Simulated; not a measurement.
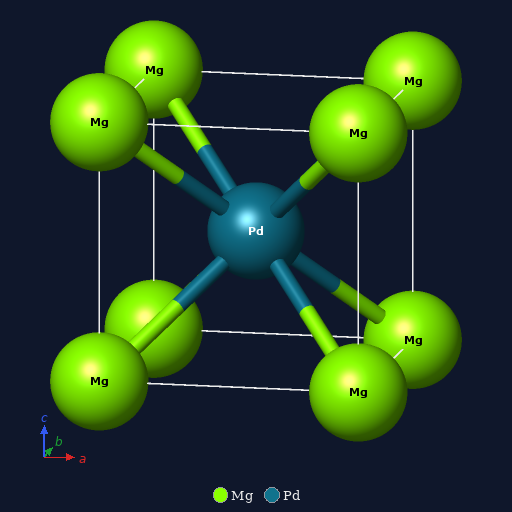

System: MgPd, space group Pm-3m (No. 221). The picture shows the cell.

Structure:
```yaml
crystal:
  lattice:
    - [3.16000, 0.00000, 0.00000]
    - [0.00000, 3.16000, 0.00000]
    - [0.00000, 0.00000, 3.16000]
  atoms:
    - { symbol: Mg, position: [0.00000, 0.00000, 0.00000] }
    - { symbol: Pd, position: [0.50000, 0.50000, 0.50000] }
```

How it was computed, with an electronic-structure code: all atoms of one element of a crystal moved along a line, all else fixed, by plane-wave density functional theory with PAW datasets, free energies less that of the undisturbed cell; scalar-relativistic. Level: LDA, no spin polarisation.

- wave cutoff: 420 eV
- k mesh: 16×16×16
- occupations: Gaussian
- smearing width: 0.15 eV
- k shift: (0, 0, 0) (mesh steps)
- start: as given
- moved element: Mg
- direction: (0.7071, 0.7071, 0) (Cartesian unit vector)

The points at displacement −0.375, −0.125, 0.25 and 0.5 follow from computed ones by symmetry.

Predict the energy change and force along the direction (sum over moved atoms) against displacement. The displacement takes the values −0.5000, −0.3750, −0.2500, −0.1250, 0.0000, 0.1250, 0.2500, 0.3750, 0.4375, 0.5000 Å.

The energy rises on both sides of the starting structure, which is therefore the lowest of these points. The energy change is 0.5655 eV/cell at displacement −0.5000 Å and 0.5655 eV/cell at 0.5000 Å; the lowest computed point is at displacement 0.0000 Å (0.0000 eV/cell), in a single well. The force along the direction (sum over moved atoms) falls from 2.60 eV/Å at displacement −0.5000 Å to −2.60 eV/Å at 0.5000 Å, and changes sign near 0.00 Å. The harmonic force constant k (E = k x²/2 near the start) is 3.83 eV/Å².

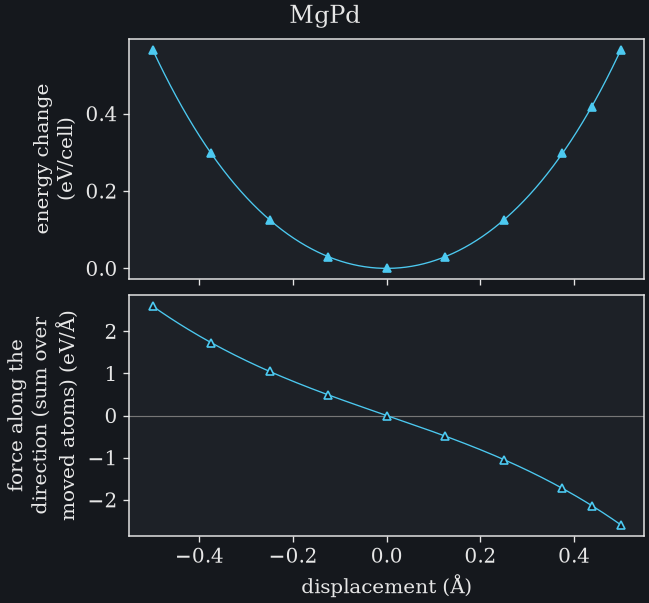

Note: reference crystal is not relaxed.

Run times: 6 of the runs behind this (LDA single point; inputs of 2 atoms) took 2 to 12 s of wall time each (median 12 s), on one thread (processor not recorded). Launch command: `dft run input.yaml --threads 1 --pin off --max-ram 1228MiB --backend cpu --events-out ev --progress --plain --runs-dir out`. The program was a development build.
